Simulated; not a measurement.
System: TiSi, space group Cmmm (No. 65).

Starting cell:
```xyz
2
Lattice="1.8162 -2.1176 0.0000 1.8162 2.1176 0.0000 0.0000 0.0000 3.8039" Properties=species:S:1:pos:R:3 pbc="T T T"
Ti    1.8162    0.0000    0.0000
Si    0.0000    0.0000    1.9020
```

Method: biaxial strain in the xy plane and strain along z of a crystal, fractional coordinates fixed, by plane-wave density functional theory with PAW datasets, free energies less that of the undisturbed cell. Level: PBEsol, no spin polarisation.

| setting | value |
| --- | --- |
| wave cutoff | 420 eV |
| k mesh | 18×18×12 |
| occupations | Gaussian |
| smearing width | 0.15 eV |
| k shift | (0, 0, 0) (mesh steps) |
| start | as given |

Predict the map of the energy change over strain zz and strain xx = yy. The grid: strain zz −0.03, −0.015, 0, 0.015, 0.03 ; strain xx = yy −0.03, −0.015, 0, 0.015, 0.03.

At the origin a neighbouring grid point lies 6.68 meV/atom lower, so the given structure isn't at the minimum of this landscape. The energy change is least, −6.68 meV/atom, at strain zz of 0 and strain xx = yy of −0.015, and largest, 79.68 meV/atom, at strain zz of 0.03 and strain xx = yy of 0.03. Near the origin the softest direction lies along strain zz, turned by about 28° so that strain xx = yy takes the opposite sign; the curvature across the valley is 4.7 times that along it.

Energy change (meV/atom); rows strain xx = yy, columns strain zz:
|  | −0.03 | −0.015 | 0 | 0.015 | 0.03 |
| --- | --- | --- | --- | --- | --- |
| −0.03 | 18.08 | 5.43 | −1.08 | −1.94 | 2.44 |
| −0.015 | 2.44 | −5.01 | −6.68 | −2.98 | 5.65 |
| 0 | −0.37 | −2.85 | 0.00 | 7.91 | 20.50 |
| 0.015 | 8.06 | 10.28 | 17.46 | 29.31 | 45.54 |
| 0.03 | 26.59 | 33.20 | 44.47 | 60.05 | 79.68 |

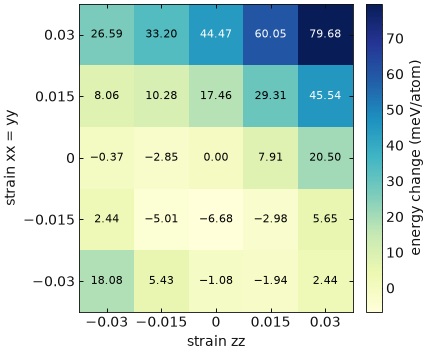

Limits of the calculation: reference crystal is not relaxed.

Timing: 24 of the runs behind this (PBEsol single point; inputs of 2 atoms) took 5.8 to 8.9 s of wall time each (median 8 s), on one thread of Intel Xeon 6975P-C (Granite Rapids). Launch command: `dft run input.yaml --threads 1 --pin off --max-ram 2560MiB --backend cpu --events-out ev --progress --plain --runs-dir out`. The hosts were shared, so the times are rough. The program was a development build.
